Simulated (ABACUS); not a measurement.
**Dy: 7 runs along one coordinate**

System: Dy (Im-3m, 1 atom in the cell).
Method: Kohn-Sham DFT of a periodic cell, PBE, PseudoDojo NC SR 0.4.1 PBE standard, lanthanides 3+ (f in core), spin-polarised (ABACUS 3.10.1).

The 7 runs differ only in the geometry, by an even scaling of the cell at fixed fractional positions. The structure derives from a Materials Project entry.

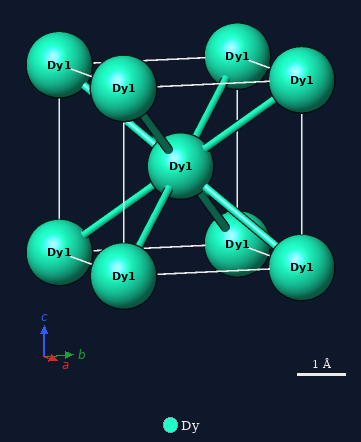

Figure 1. The structure of run 4 (ball-and-stick view of the cell 2 times as large as that of the calculation, set on its symmetry axes, seen slightly off an axis; atoms are numbered from 1 in the order of the input).

## The input of run 4
```
INPUT_PARAMETERS
suffix              Dy
calculation         scf
basis_type          lcao
pseudo_dir          ./
orbital_dir         ./
symmetry            1
dft_functional      pbe
ecutwfc             100
pseudo_rcut         10
nspin               2
nbands              10
ks_solver           genelpa
smearing_method     fd
smearing_sigma      0.00367493
scf_thr             1e-07
scf_nmax            100
mixing_type         broyden
mixing_beta         0.4
cal_force           1
cal_stress          1
out_mul             1
```

## File STRU of run 4
```
ATOMIC_SPECIES
Dy 162.5000 Dy.upf

NUMERICAL_ORBITAL
Dy_confined-atom_8au_3s2p2d1f.orb

LATTICE_CONSTANT
1.8897261246

LATTICE_VECTORS
-2.0003821482 2.0003821482 2.0003821482
2.0003821482 -2.0003821482 2.0003821482
2.0003821482 2.0003821482 -2.0003821482

ATOMIC_POSITIONS
Direct

Dy
0.0
1
0.0000000000 0.0000000000 0.0000000000 1 1 1 mag 0
```

## File KPT of run 4
```
K_POINTS
0
Gamma
9 9 9 0 0 0
```

Command:
```bash
OMP_NUM_THREADS=1 mpirun -np 4 abacus > log
```

Run 3 differs from it as follows:
```diff
--2.0003821482 2.0003821482 2.0003821482
-2.0003821482 -2.0003821482 2.0003821482
-2.0003821482 2.0003821482 -2.0003821482
+-1.9869563601 1.9869563601 1.9869563601
+1.9869563601 -1.9869563601 1.9869563601
+1.9869563601 1.9869563601 -1.9869563601
```

## Results, with one run withheld

```csv
run,volume per atom (Å³),"free energy per atom, from the lowest run given (meV)",pressure (GPa)
1,30.097,7.97,2.08
2,30.738,1.65,1.10
3,31.378,?,?
4,32.018,0.00,−0.63
5,32.659,4.06,−1.39
6,33.299,11.01,−2.08
7,33.939,20.61,−2.71
```

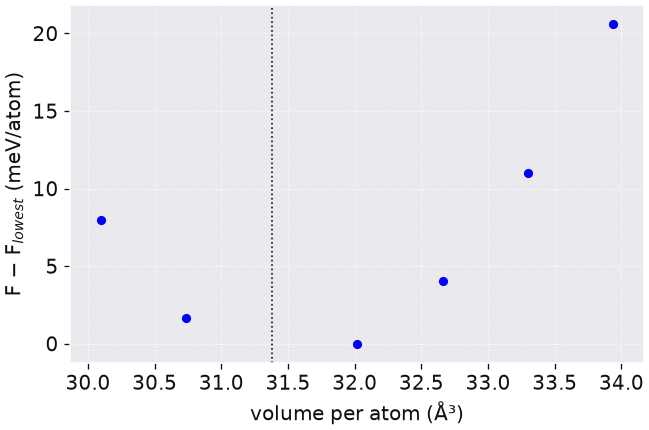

Figure 2. Free energy per atom of the runs given; the dotted line marks run 3.

What should run 3 give?

A cubic polynomial in V^(−2/3) (the Birch–Murnaghan form), fitted to the 6 runs given, misses them by under 0.01 meV per atom. With x = V^(−2/3) − 0.09905 Å⁻², it reads F = 0.25317 − 2139.7 x + 9.2806e+05 x² − 3.1758e+06 x³ (meV per atom). At run 3 it gives −0.90 meV per atom, and the run itself gives −0.90. The slope of the fit gives a pressure −dF/dV of 0.19 GPa there, and the run prints 0.19 GPa. The fit has its minimum at 31.524 Å³ per atom, where V d²F/dV² gives 41.6 GPa: the bulk modulus at this level, since symmetry fixes the shape and the positions.

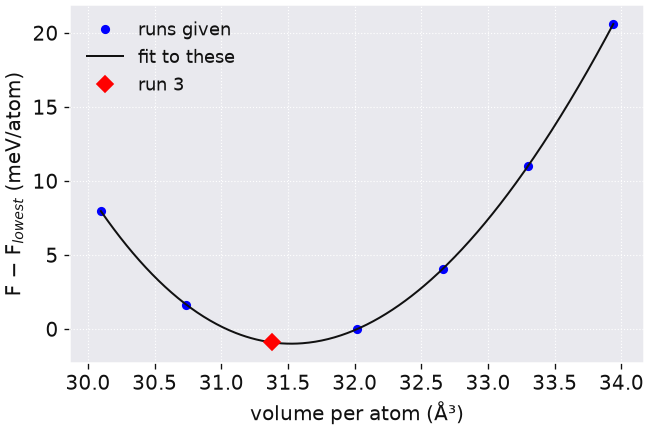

Figure 3. The fit and the withheld run.

## Some lines of the output (run 3)
```
[...]
 E_Fermi        0.7699625990         10.4758785932
 E_Fermi        0.7699232794         10.4753436232
 E_Fermi        0.7699098937         10.4751615010
 E_Fermi        0.7699278464         10.4754057602
 E_Fermi        0.7699287624         10.4754182231
 E_Fermi        0.7699276177         10.4754026486
 E_Fermi        0.7699274023         10.4753997172
 E_Fermi        0.7699273904         10.4753995559
 E_KS(sigma->0) -86.8046512759       -1181.0378702554
 E_Fermi        0.7699273903         10.4753995541
 final etot is -1181.0481904 eV
 EFERMI = 10.475399554 eV
 TOTAL-PRESSURE: 1.936340 KBAR
 !FINAL_ETOT_IS -1181.0481903548050013 eV
```

Notes: Points of doubt noted for this run: f electrons in core; home made orbitals.

Wall time of the runs: PBE single point, 14 s; PBE equation of state (6 runs), 14 to 16 s each. They ran on 4 MPI ranks of Intel Xeon at 2.6 GHz (Ice Lake). Each time covers all that its run computed. The hosts were shared with other jobs, which can slow a run.
